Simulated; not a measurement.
System Al₃GaN₄ (space group Pm, No. 6); source of the atomic positions: the input geometry of an electronic-structure calculation (not necessarily at equilibrium).

```xyz
8
Lattice="5.0377 0.0000 0.0000 0.0000 3.1254 0.0000 -0.0034 0.0000 5.4112" Properties=species:S:1:pos:R:3 pbc="T T T"
Al    2.5188    1.5627    0.9052
Al    0.0010    1.5627    4.5181
Al    0.0034    0.0000    1.7943
Ga    2.5152    0.0000    3.6047
N     0.5526    0.0000    3.6054
N     0.6170    1.5627    0.9046
N     3.1503    1.5627    4.5523
N     3.1400    0.0000    1.7601
```

Bonds are taken as Al–N below 2.1 Å and Ga–N below 2.2 Å. The graph is simplified in the usual way: terminal and isolated atoms are pruned, two-connected atoms become edges.

Derive the underlying net.

The result is a uninodal 4-connected, three-periodic net: Al, Ga and N are 4-connected nodes. It is the lon net, known from lonsdaleite, wurtzite and tridymite. It is a single net, without interpenetration.

| node | links | point symbol | coordination sequence |
| --- | --- | --- | --- |
| Al, Ga and N | 4 | 6⁶ | 4 12 25 44 67 96 130 170 |

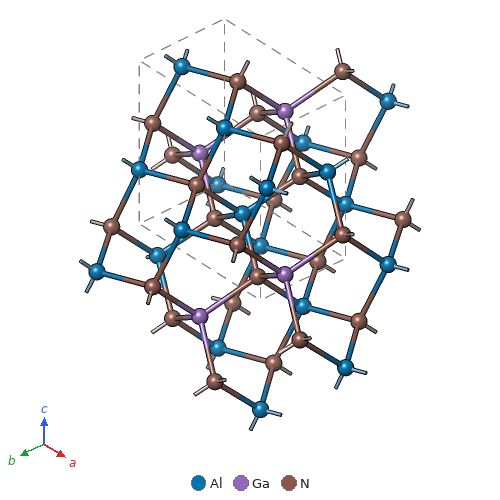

Nodes are coloured by element. Short stubs are edges that leave the cut-out.

A run of the PBE single point behind this (8 atoms in its input) took 14 s of wall time on one thread of Intel Xeon Platinum 8488C (Sapphire Rapids), with a peak memory of 0.54 GiB. Launch command: `dft run input.yaml --threads 1 --pin off --max-ram 2560MiB --backend cpu --events-out ev --progress --plain --runs-dir out`. The host was shared, so the time is rough. The program was a development build.
